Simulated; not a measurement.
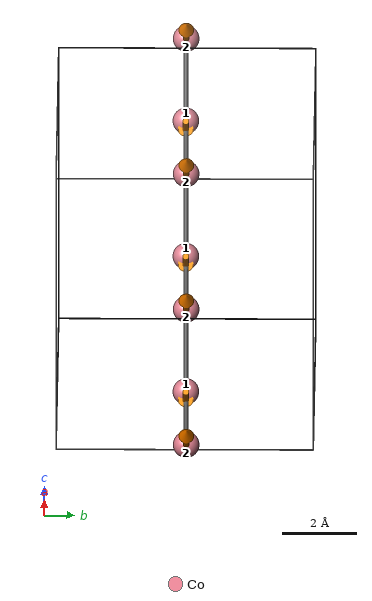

A relaxation of a wire of composition Co. The starting structure is drawn; orange arrows show the displacements (the part carried along by the change of the cell is left out), 2 times their true length.

A ball-and-stick model of the 2 repeat of the cell, with the vacuum cut short, seen from a free direction.

Case: zigzag chain of atoms.

These are results of an electronic-structure code, DFT PBE, scalar-relativistic, plane waves, PAW, not measurements.

Input
```yaml
crystal:
  lattice:
    - [10.0, 0.0, 0.0]
    - [0.0, 9.3, 0.0]
    - [0.0, 0.0, 4.0135895282]
  atoms:
    - { symbol: Co, position: [0.4498301309, 0.5, 0.0], spin: 1.84 }
    - { symbol: Co, position: [0.5501698691, 0.5, 0.5], spin: 1.84 }
basis:
  ecutwfc: 420
kpoints:
  mp_grid: { grid: [1, 1, 16] }
hamiltonian:
  xc: pbe
scf:
  occupations: { method: gaussian, width: 0.05 }
output:
  forces: true
  stress: true
  eigenvalues: true
  populations: true
  write_density: true
  write_potential: true
  elf: true
  volumetric_format: npy
magnetization:
  spin_polarized: true
relax:
  adjacent_minimum: "off"
  f_tol: 0.01
  max_steps: 45
  cell: { fix: [a, b, alpha, beta, gamma], stress_tol: 0.03 }
```

Command:
```bash
dft run input.yaml --threads 2 --pin off --max-ram 5120MiB --backend cpu --events-out ev --progress --plain --runs-dir out
```

### Describe the change and its energy.

After 12 accepted moves (14 points after the start) the energy has fallen by 1.232 eV per cell of the calculation. Largest force component: 0.13 eV/Å at the start, 0.00037 eV/Å at the end. The line search rejected the trial step at point 10 of the run, counted from 0. The SCF was repeated once at an unchanged geometry on a basis and grid sized afresh for the cell, which shifted the energy by 5.6 meV per cell of the calculation at most. The largest moves relative to the structure's centre, 0.47 Å, are those of Co1 and Co2. Along the periodic axis the drawn cell goes c 8.027 → 4.607 Å (−42.6 %). Some distances before and after: Co1–Co1 4.014 → 2.304 Å, Co1–Co2 2.244 → 2.264 Å. New near contacts form: Co1–Co1 (4.01 → 2.30 Å), Co2–Co2 (4.01 → 2.30 Å). Bond angles that change, for instance: Co2–Co1–Co2 126.9° → 61.2°.

Limits of the set-up: the k-point mesh may be coarse for a cell with partly filled bands.

Timing: a run of the PBE cell relaxation behind this (2 atoms in its input) needed 1.9 min (wall time) on 2 threads of Arm Neoverse V2, with a peak memory of 0.68 GiB. The host was shared, and the program was a development build.
